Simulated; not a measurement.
**Ta12N: one change and its effect**

System: Ta12N (slab, 13 atoms in the cell).
Method of run A: DFT PBE+D3(BJ), scalar-relativistic, plane waves, PAW, PAW set soft_1, no spin polarisation.

The structure derives from an entry of the Crystallography Open Database. Text and figures count atoms from 1; the logs count them from 0 in places.

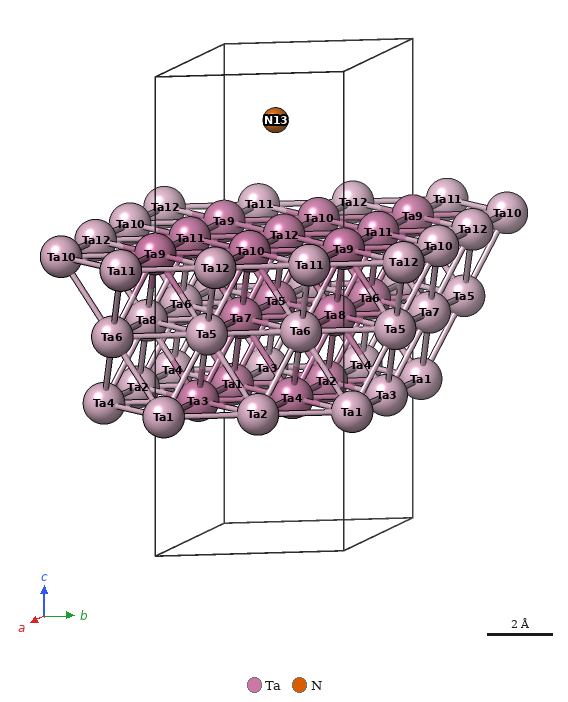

**Figure 1.** The structure as given in the input (ball-and-stick view of the cell of the calculation, with the vacuum cut short, seen slightly off an axis; neighbours outside the cell are drawn fainter; atoms are numbered from 1 in the order of the input). An atom can appear more than once, as a periodic image.

Input, run A:
```yaml
crystal:
  lattice:
    - [5.9135916889, 0.0, 0.0]
    - [-2.9567958445, 5.1213206302, 0.0]
    - [0.0, 0.0, 22.1284273952]
  atoms:
    - { symbol: Ta, position: [0.3333333333, 0.1666666667, 0.1807629584] }
    - { symbol: Ta, position: [0.3333333333, 0.6666666667, 0.1807629584] }
    - { symbol: Ta, position: [0.8333333333, 0.1666666667, 0.1807629584] }
    - { symbol: Ta, position: [0.8333333333, 0.6666666667, 0.1807629584] }
    - { symbol: Ta, position: [0.1666666667, 0.3333333333, 0.2898630609] }
    - { symbol: Ta, position: [0.1666666667, 0.8333333333, 0.2898630609] }
    - { symbol: Ta, position: [0.6666666667, 0.3333333333, 0.2898630609] }
    - { symbol: Ta, position: [0.6666666667, 0.8333333333, 0.2898630609] }
    - { symbol: Ta, position: [0.0, 0.0, 0.3989631634] }
    - { symbol: Ta, position: [0.0, 0.5, 0.3989631634] }
    - { symbol: Ta, position: [0.5, 0.0, 0.3989631634] }
    - { symbol: Ta, position: [0.5, 0.5, 0.3989631634] }
    - { symbol: "N", position: [0.1666666667, 0.3333333333, 0.5480926041] }
basis:
  ecutwfc: 420
kpoints:
  mp_grid: { grid: [6, 6, 1] }
hamiltonian:
  xc: pbe
  pseudopotentials: { kind: paw, paw: { folder: soft_1 } }
  dispersion: d3bj
scf:
  occupations: { method: gaussian, width: 0.1 }
output:
  forces: true
  eigenvalues: true
efield:
  axis: 3
  dipole_correction: true
  ramp_width: 0.04
```

Command:
```bash
dft run input.yaml --threads 2 --pin off --max-ram 6144MiB --backend cpu --events-out ev --progress --plain --runs-dir out
```

Hardware: 2 threads of Arm Neoverse N1, 98 GiB of memory available, shared host.

Output, shortened to warnings, some set-up lines, iterations and results (run A):
```
Basis set: ecut = 420 eV, 13081 PW (Γ), exchange–correlation on 80×80×300 points (8 copies of the dense FFT grid, shifted against one another)
Symmetry: 6 space group operations
k-points: 7 of 36 (time reversal used)
[...]
SCF iter   1: F=—  HF=-119576.118690 eV  |F-HF|=—  |Δ(HF+E_count)|=         —  Δρ=4.68e-2  dr2=7.47e1  ethr=3.10e-3  p=-0.000 e·Å  D=-4.86e-7 V/Å  ΔV_dip=0.00 eV  …
SCF iter   2: F=—  HF=-119573.737269 eV  |F-HF|=—  |Δ(HF+E_count)|=    2.38e0  Δρ=4.70e-2  dr2=8.07e1  ethr=3.10e-3  p=-0.728 e·Å  D=-1.96e-1 V/Å  ΔV_dip=4.35 eV  …
SCF iter   3: F=—  HF=-119569.571054 eV  |F-HF|=—  |Δ(HF+E_count)|=    4.17e0  Δρ=8.60e-3  dr2=1.01e0  ethr=3.10e-3  p=-0.313 e·Å  D=-8.44e-2 V/Å  ΔV_dip=1.87 eV  …
SCF iter   4: F=—  HF=-119569.556572 eV  |F-HF|=—  |Δ(HF+E_count)|=   1.45e-2  Δρ=3.42e-3  dr2=2.70e-1  ethr=6.26e-4  p=-0.353 e·Å  D=-9.54e-2 V/Å  ΔV_dip=2.11 eV  …
SCF iter   5: F=—  HF=-119569.565840 eV  |F-HF|=—  |Δ(HF+E_count)|=   9.27e-3  Δρ=4.12e-3  dr2=5.24e-1  ethr=1.68e-4  p=-0.352 e·Å  D=-9.51e-2 V/Å  ΔV_dip=2.10 eV  …
[... 6 lines ...]
SCF iter  12: F=—  HF=-119569.561453 eV  |F-HF|=—  |Δ(HF+E_count)|=   2.54e-7  Δρ=4.12e-6  dr2=2.21e-7  ethr=7.04e-9  p=-0.344 e·Å  D=-9.29e-2 V/Å  ΔV_dip=2.06 eV  …
SCF iter  13: F=—  HF=-119569.561453 eV  |F-HF|=—  |Δ(HF+E_count)|=   1.61e-7  Δρ=4.95e-6  dr2=6.35e-7  ethr=6.21e-11  p=-0.344 e·Å  D=-9.28e-2 V/Å  ΔV_dip=2.05 eV  …
SCF iter  14: F=—  HF=-119569.561453 eV  |F-HF|=—  |Δ(HF+E_count)|=   4.98e-8  Δρ=1.95e-6  dr2=1.07e-7  ethr=1.37e-10  p=-0.344 e·Å  D=-9.28e-2 V/Å  ΔV_dip=2.05 eV  …
SCF iter  15: F=-119569.561453 eV  HF=-119569.561453 eV  |F-HF|=3.16e-9  |Δ(HF+E_count)|=   2.68e-9  Δρ=3.34e-7  dr2=2.83e-9  ethr=6.21e-11  p=-0.344 e·Å  D=-9.28e-2 V/Å  …
SCF 1 converged in 15 iterations: F = -119569.561453 eV  dr2 = 2.83e-9
SCF converged after 15 iterations
Free energy (F): -119569.561453 eV
Harris-Foulkes:  -119569.561453 eV  (|F-HF|=3.16e-9)
Internal energy: -119569.400738 eV  (E = F + TS)
E sigma→0 (E₀):  -119569.481096 eV
Entropy (-TS):   -0.160715 eV (-12.363 meV/atom)
Fermi energy:    2.527101 eV
Dipole field:    D = -0.092835 V/Å  (p = -0.343823 e·Å, saw-weighted, corrected)
Work function:   Φ+ = 6.7003 eV   Φ− = 4.6460 eV
Levels:          The Fermi level and band energies are counted from a zero that moves with the ramp; work functions are not
--- Per-component energies (eV) ---
  E_band       = -3831.919044
  E_kinetic    = 4804.007499
  E_local      = -130986.619702  (includes V_loc(G=0)·N_el)
  E_nonlocal   = -94.187526
  E_hartree    = 63282.781479
  E_xc         = -3890.603203
  E_vxc        = -2846.699663  (∫ρ·V_xc dr)
  E_paw        = -99779.430814  (= ΣΔE_a)
  E_vpaw       = -1252.022075  (= ΣTr[D̂ρ^β])
  E_aug_tail   = 0.001802  (compensation charges beyond the density's cutoff)
  E_efield     = 0.015959  (sawtooth field / dipole correction)
  E_vefield    = -21.977381  (∫n·V_field dr)
  E_ewald      = 47099.771642
  E_disp       = -5.137873  (pairwise vdW)
  E_smearing   = -0.160715  (= −TS)
  E_closure    = -0.000000  (closes the sum)
  Σ components = -119569.561453   (vs F -119569.561453, Δ=0.00e0)
--- Forces (eV/Å), atoms counted from 1 ---
  atom   1  Ta     0.04192243    -0.02420393    -0.12044260
  atom   2  Ta    -0.00000000     0.04840785    -0.12044260
  atom   3  Ta    -0.04192243    -0.02420393    -0.12044260
  atom   4  Ta     0.00000000    -0.00000000    -0.11366283
  atom   5  Ta     0.00000000     0.00000000     0.08237103
  atom   6  Ta     0.06657001     0.03843421    -0.04433259
  atom   7  Ta     0.00000000    -0.07686843    -0.04433259
  atom   8  Ta    -0.06657001     0.03843421    -0.04433259
  atom   9  Ta     0.00000000    -0.10981932     0.83821678
  atom  10  Ta    -0.09510632     0.05490966     0.83821678
  atom  11  Ta     0.00000000     0.00000000     0.01202796
  atom  12  Ta     0.09510632     0.05490966     0.83821678
  atom  13  N     -0.00000000    -0.00000000    -2.00105142
  max |Σ_I F_I| component: 9.52e-6 eV/Å
```

The input of run B differs as follows (lines with − go, lines with + come):
```diff
-    - { symbol: "N", position: [0.1666666667, 0.3333333333, 0.5480926041] }
+    - { symbol: "N", position: [0.0, 0.1666666667, 0.5480926041] }
```

Predict how the results change.

With the same functional and potentials, run B lies 0.9 meV per atom lower. The largest force goes from 2.001 to 2.061 eV/Å. The SCF takes 16 iterations against 15. The irreducible k-points go from 7 to 20. On the same kind of shared host run B took about 2.9 times as long.

Output, shortened to warnings, some set-up lines, iterations and results (run B):
```
Basis set: ecut = 420 eV, 13081 PW (Γ), exchange–correlation on 80×80×300 points (8 copies of the dense FFT grid, shifted against one another)
Symmetry: 1 space group operations
k-points: 20 of 36 (time reversal used)
Initial density: superposition of atomic densities (neutral atoms: chi_scale 0, normalization atom)
[...]
SCF iter   1: F=—  HF=-119576.137387 eV  |F-HF|=—  |Δ(HF+E_count)|=         —  Δρ=4.68e-2  dr2=7.47e1  ethr=3.10e-3  p=-0.000 e·Å  D=-4.86e-7 V/Å  ΔV_dip=0.00 eV  …
SCF iter   2: F=—  HF=-119573.800544 eV  |F-HF|=—  |Δ(HF+E_count)|=    2.34e0  Δρ=4.95e-2  dr2=8.70e1  ethr=3.10e-3  p=-0.734 e·Å  D=-1.98e-1 V/Å  ΔV_dip=4.38 eV  …
SCF iter   3: F=—  HF=-119569.587167 eV  |F-HF|=—  |Δ(HF+E_count)|=    4.21e0  Δρ=1.04e-2  dr2=1.14e0  ethr=3.10e-3  p=-0.310 e·Å  D=-8.36e-2 V/Å  ΔV_dip=1.85 eV  …
SCF iter   4: F=—  HF=-119569.604681 eV  |F-HF|=—  |Δ(HF+E_count)|=   1.75e-2  Δρ=1.44e-2  dr2=1.06e0  ethr=7.10e-4  p=-0.350 e·Å  D=-9.45e-2 V/Å  ΔV_dip=2.09 eV  …
SCF iter   5: F=—  HF=-119569.585577 eV  |F-HF|=—  |Δ(HF+E_count)|=   1.91e-2  Δρ=8.22e-3  dr2=1.90e-1  ethr=6.60e-4  p=-0.352 e·Å  D=-9.51e-2 V/Å  ΔV_dip=2.10 eV  …
[... 7 lines ...]
SCF iter  13: F=—  HF=-119569.572787 eV  |F-HF|=—  |Δ(HF+E_count)|=   2.65e-6  Δρ=3.79e-5  dr2=1.55e-5  ethr=6.03e-9  p=-0.346 e·Å  D=-9.34e-2 V/Å  ΔV_dip=2.07 eV  …
SCF iter  14: F=—  HF=-119569.572787 eV  |F-HF|=—  |Δ(HF+E_count)|=   2.45e-7  Δρ=2.12e-5  dr2=2.94e-6  ethr=6.03e-9  p=-0.346 e·Å  D=-9.33e-2 V/Å  ΔV_dip=2.06 eV  …
SCF iter  15: F=—  HF=-119569.572787 eV  |F-HF|=—  |Δ(HF+E_count)|=   1.28e-7  Δρ=1.52e-5  dr2=6.40e-7  ethr=1.83e-9  p=-0.345 e·Å  D=-9.33e-2 V/Å  ΔV_dip=2.06 eV  …
SCF iter  16: F=-119569.572787 eV  HF=-119569.572787 eV  |F-HF|=9.79e-8  |Δ(HF+E_count)|=   4.96e-8  Δρ=2.79e-6  dr2=6.29e-8  ethr=6.21e-11  p=-0.345 e·Å  D=-9.32e-2 V/Å  …
SCF 1 converged in 16 iterations: F = -119569.572787 eV  dr2 = 6.29e-8
SCF converged after 16 iterations
Free energy (F): -119569.572787 eV
Harris-Foulkes:  -119569.572787 eV  (|F-HF|=9.79e-8)
Internal energy: -119569.409914 eV  (E = F + TS)
E sigma→0 (E₀):  -119569.491351 eV
Entropy (-TS):   -0.162873 eV (-12.529 meV/atom)
Fermi energy:    2.523359 eV
Dipole field:    D = -0.093099 V/Å  (p = -0.344802 e·Å, saw-weighted, corrected)
Work function:   Φ+ = 6.7077 eV   Φ− = 4.6476 eV
Levels:          The Fermi level and band energies are counted from a zero that moves with the ramp; work functions are not
--- Per-component energies (eV) ---
  E_band       = -3831.984770
  E_kinetic    = 4803.961429
  E_local      = -130987.194525  (includes V_loc(G=0)·N_el)
  E_nonlocal   = -94.187960
  E_hartree    = 63283.112932
  E_xc         = -3890.605420
  E_vxc        = -2846.701838  (∫ρ·V_xc dr)
  E_paw        = -99779.434287  (= ΣΔE_a)
  E_vpaw       = -1252.028362  (= ΣTr[D̂ρ^β])
  E_aug_tail   = 0.001796  (compensation charges beyond the density's cutoff)
  E_efield     = 0.016050  (sawtooth field / dipole correction)
  E_vefield    = -22.039810  (∫n·V_field dr)
  E_ewald      = 47100.057836
  E_disp       = -5.137765  (pairwise vdW)
  E_smearing   = -0.162873  (= −TS)
  E_closure    = 0.000000  (closes the sum)
  Σ components = -119569.572787   (vs F -119569.572787, Δ=0.00e0)
--- Forces (eV/Å), atoms counted from 1 ---
  atom   1  Ta     0.01817146    -0.03037278    -0.11393787
  atom   2  Ta    -0.01809281     0.03899195    -0.11004001
  atom   3  Ta    -0.01224528    -0.01141816    -0.12695582
  atom   4  Ta     0.00856408     0.00530456    -0.11474106
  atom   5  Ta    -0.01026386     0.00775825     0.03597922
  atom   6  Ta     0.03740399     0.00917321    -0.10017673
  atom   7  Ta     0.01069728    -0.05470826     0.01641196
  atom   8  Ta    -0.04640492     0.01817791    -0.02622952
  atom   9  Ta     0.02342426    -0.02393923     1.48562554
  atom  10  Ta    -0.09024112     0.10247141     0.58200877
  atom  11  Ta    -0.08795535    -0.03982838     0.16900682
  atom  12  Ta     0.11851826     0.02197457     0.36304999
  atom  13  N      0.04842244    -0.04358065    -2.06003664
  max |Σ_I F_I| component: 3.53e-5 eV/Å
```

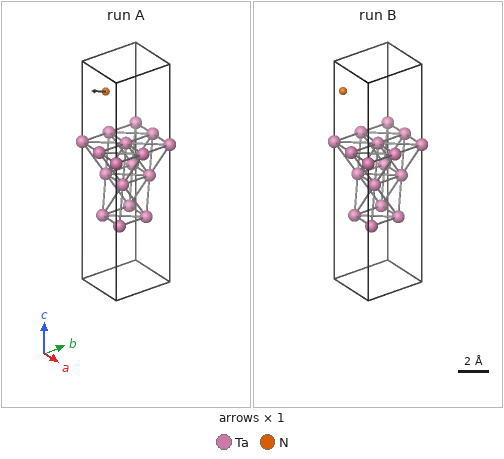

**Figure 2.** The two input geometries at one scale (ball-and-stick view of the cell of the calculation, with the vacuum cut short, seen slightly off an axis). The black arrows on the first give the shifts of the atoms relative to the cell, at true length. The N atom moves most: 0.99 Å. Ta stays in place. The cell doesn't change.

The two runs side by side:

| quantity | run A | run B |
| --- | --- | --- |
| outcome | converged | converged |
| free energy per atom (eV) | −9197.6586 | −9197.6594 |
| energy per atom, smearing taken to zero (eV) | −9197.6524 | −9197.6532 |
| gap on the mesh (eV) | 0.00 | 0.00 |
| work function (eV) | 6.70 | 6.71 |
| largest force (eV/Å) | 2.001 | 2.061 |
| SCF iterations | 15 | 16 |
| irreducible k-points | 7 | 20 |
| plane waves at Γ | 13081 | 13081 |
| wall time (shared host) | 54 s | 2.7 min |

For both runs: Spin–orbit coupling is left out, which matters for Ta. The cell holds an odd number of electrons but the run has no spin polarisation.
